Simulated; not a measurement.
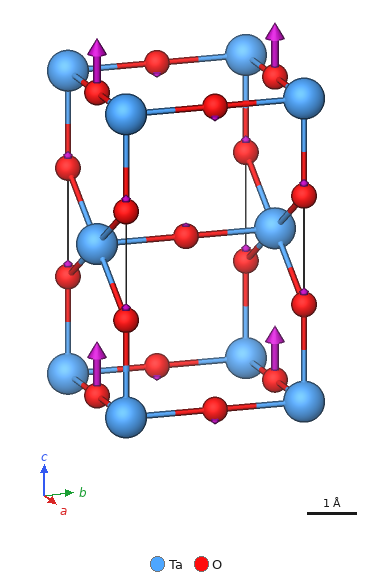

The lowest optical mode of crystalline Ta₂O₅, space group Pmmm (No. 47), at the zone centre. The purple arrows are the displacements of the atoms (eigenvector over the root of the mass), of arbitrary overall length and sign. Style: ball-and-stick. Shown: the cell of the calculation, slightly off an axis.

Computed with an electronic-structure code, DFT PBEsol, scalar-relativistic, plane waves, PAW. Settings: plane-wave cutoff 420 eV; k-point mesh 10 × 10 × 6; occupations gaussian; smearing width 0.03 eV; no spin polarisation.

Frequencies are those without the non-analytic (LO–TO) term.

Question: Is the structure stable against all modes at this point?

Answer: No. This is the B₁u mode at 394i cm⁻¹, the lowest optical level, infrared-active by symmetry. The O (1b) and O (2q) and O (1h) sublattices move against the O (1e) and Ta (1a) and Ta (1d) sublattices, along c; it mainly bends the O–Ta bonds; the kinetic energy is shared as O 94 %, Ta 6 %. The frequency is imaginary, so the structure is unstable against this distortion. Freezing in the drawn pattern lowers the space group from Pmmm to Pmm2 (No. 25). In all, 4 levels are unstable: B₁u 394i cm⁻¹, B₃u 292i cm⁻¹, B₂u 271i cm⁻¹, B₁u 141i cm⁻¹.

Time and hardware: the PBEsol phonon run behind this took 7.4 min on 2 threads of Intel Xeon Platinum 8259CL (Skylake/Cascade Lake), with a peak memory of 1.1 GiB. The command was `dft run input.yaml --threads 2 --pin off --max-ram 5120MiB --backend cpu --events-out ev --progress --plain --runs-dir out`. The host was shared, and the program was a development build.
